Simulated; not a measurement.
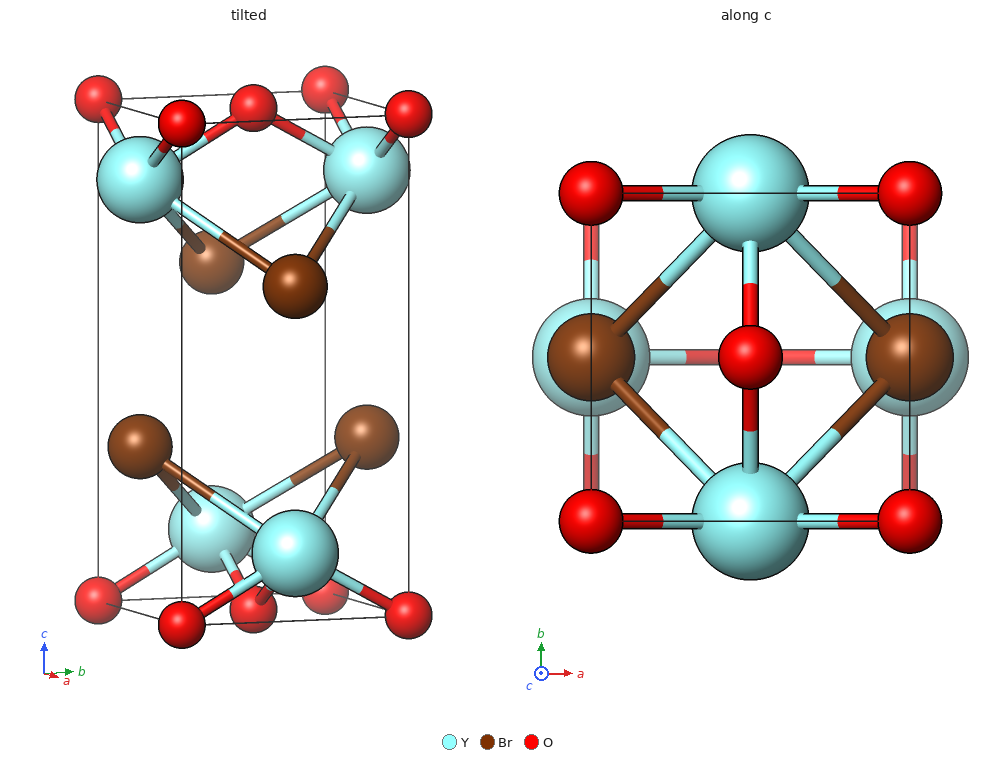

Ball-and-stick drawing of the structure, looking slightly off an axis and along the c axis. Lines trace the edges of the conventional unit cell.

YBrO, space group Pmmn (No. 59), a = 3.833 Å, b = 3.945 Å, c = 8.206 Å, α = 90.00°, β = 90.00°, γ = 90.00°. Origin of the cell: a structure listed in the Materials Project. The cell was then strained or its atoms displaced on purpose. It went into a calculation with the program.

This one geometry was computed with an electronic-structure code (DFT, plane waves, PAW) at three levels of theory: r2SCAN, PBE and HSE06.

Question: Which level gives the highest pressure at this volume, and what does that say about its equilibrium volume?

Answer: Highest: PBE (0.5 GPa), which points to the largest equilibrium volume. Lowest, with the smallest volume: r2SCAN (-0.9 GPa) and HSE06 (-1.3 GPa). Levels within 0.5 GPa of each other can't be told apart.

Question: How does the band gap change with the level of theory?

Answer: PBE: a gap of 4.28 eV, direct; r2SCAN: a gap of 4.84 eV, direct; HSE06: a gap of 5.52 eV, direct.

Question: Collect the results in a table.

Answer:
| level | cutoff (eV) | k-mesh of the run's cell | gap (eV) | pressure (GPa) |
| --- | --- | --- | --- | --- |
| r2SCAN | 500 | 6×6×4 | 4.84 | -0.9 |
| PBE | 420 | 6×6×4 | 4.28 | 0.5 |
| HSE06 | 420 | 4×4×2 | 5.52 | -1.3 |

Gaps are taken on the k-mesh or band path of each run.

Wall-clock times with 6 atoms in the input: PBE single point, 3.4 s; r2SCAN single point, 8 s; HSE06 single point, 49 s. They ran on 4 threads of Arm Neoverse V1. Launch command: `dft run input.yaml --threads 4 --pin off --max-ram 4608MiB --backend cpu --events-out ev --progress --plain --runs-dir out`. Each time covers all that its run computed. The hosts were shared, so the times are rough. The program was a development build.
